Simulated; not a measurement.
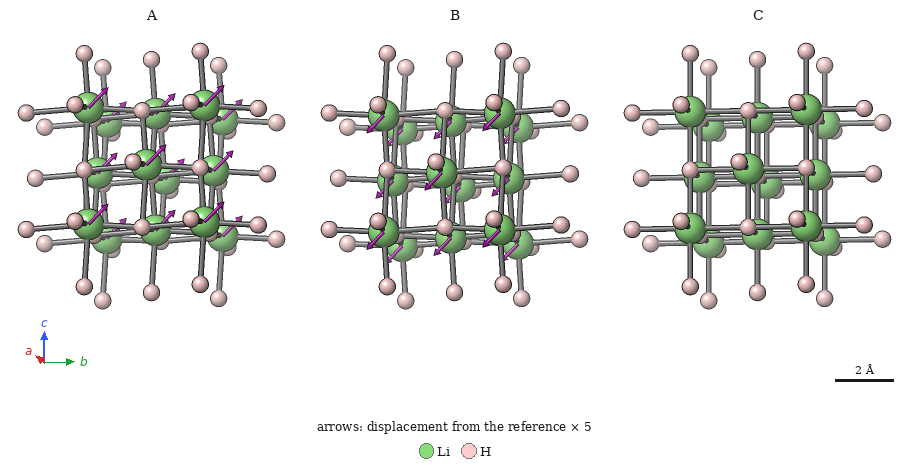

Energy scan for a crystal of LiH (Fm-3m), in which the whole Li sublattice is shifted rigidly, towards the nearest copy of atom 1 (Li) at 2.874 Å, all else fixed. Style: ball-and-stick. Shown: the conventional cell (4 times the calculation's cell), along the a axis, with a slight tilt. Purple arrows: displacements from the reference. Lengths and directions refer to the drawn axes.

Method: DFT PBE, scalar-relativistic, plane waves, PAW. (plane-wave cutoff 420 eV; k-point mesh 10 × 10 × 10; occupations gaussian; smearing width 0.05 eV; no spin polarisation). Energies (free energies at the smearing named) are counted from the cell as listed in its source, which wasn't relaxed.

### Rank the frames from lowest to highest energy.

Lowest first: C (the displacement 0.00 Å, 0.0 meV/cell), B (the displacement 0.175 Å, 14.9 meV/cell), A (the displacement −0.20 Å, 19.6 meV/cell). Over the whole scan: of the computed points the lowest is at the displacement 0.00 Å, 0.0 meV/cell. A fit over the points gives a curvature at zero of about 0.95 eV/Å² per cell. The well is symmetric. At the highest point the shortest interatomic distance is 1.90 Å, against 2.03 Å in the reference. The distortion takes the space group from Fm-3m to Imm2.

Cost: 9 of the runs behind this (PBE single point; inputs of 2 atoms) took 0.43 to 1.9 s of wall time each (median 1.4 s), on one thread of Arm Neoverse V2. Launch command: `dft run input.yaml --threads 1 --pin off --max-ram 2560MiB --backend cpu --events-out ev --progress --plain --runs-dir out`. The hosts were shared with other jobs. The program was a development build.
